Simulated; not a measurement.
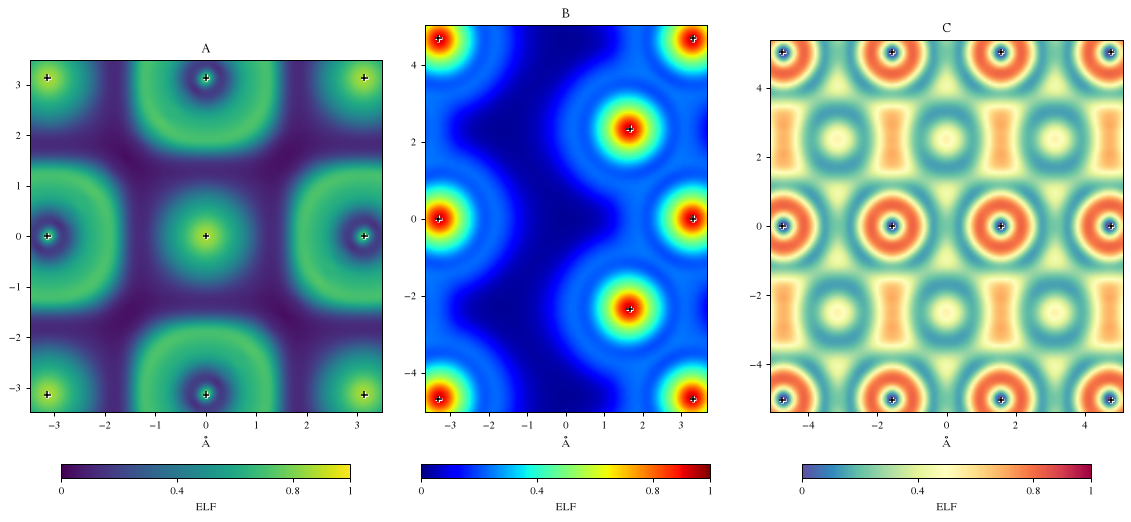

The ELF of 3 systems, each on a plane through atoms (crosses mark nuclei in the plane).

Level of theory: DFT, PBE, PAW with the program's default frozen-core files, scalar-relativistic.

System 1: Zr, the (100) plane of the conventional cell. Space group P6₃/mmc; computed pressure about 7 GPa in this cell.

```xyz
2
Lattice="3.1666 0.0000 0.0000 -1.5833 2.7423 0.0000 0.0000 0.0000 5.0428" Properties=species:S:1:pos:R:3 pbc="T T T"
Zr    0.0000    1.8282    1.2607
Zr    1.5833    0.9141    3.7821
```

System 2: Cd, the (110) plane of the conventional cell. Space group Fd-3m.

```
Cd
1.0
     6.62386    0.00000    0.00000
     0.00000    6.62386    0.00000
     0.00000    0.00000    6.62386
Cd
8
Direct
  0.50000 0.00000 0.00000
  0.00000 0.50000 0.00000
  0.00000 0.00000 0.50000
  0.50000 0.50000 0.50000
  0.75000 0.25000 0.25000
  0.25000 0.75000 0.25000
  0.25000 0.25000 0.75000
  0.75000 0.75000 0.75000
```

System 3: AgI, the (010) plane of the conventional cell. Space group Fm-3m.

> Which map belongs to which system?

Panel A is system 3, AgI: the plane holds Ag and I. Ag–I (3.14 Å): the ELF is about 0.25 at the midpoint and 0.10 at its lowest between the atoms. Panel B is system 2, Cd: the plane holds Cd. Cd–Cd (2.87 Å): the ELF is about 0.25 at the midpoint (no localised pair shows between them). Panel C is system 1, Zr: the plane holds Zr. Zr–Zr (3.17 Å): the ELF is about 0.20 at the midpoint: no shared electron pair shows on this line.

Timing: 3 timed runs behind this (inputs of 2 atoms) took 2.9 to 7.2 s of wall time each, on one thread of various Arm Neoverse and Intel Xeon processors. Launch command: `dft run input.yaml --threads 1 --pin off --max-ram 2048MiB --backend cpu --events-out ev --progress --plain --runs-dir out`. The hosts were shared, and the program was a development build.
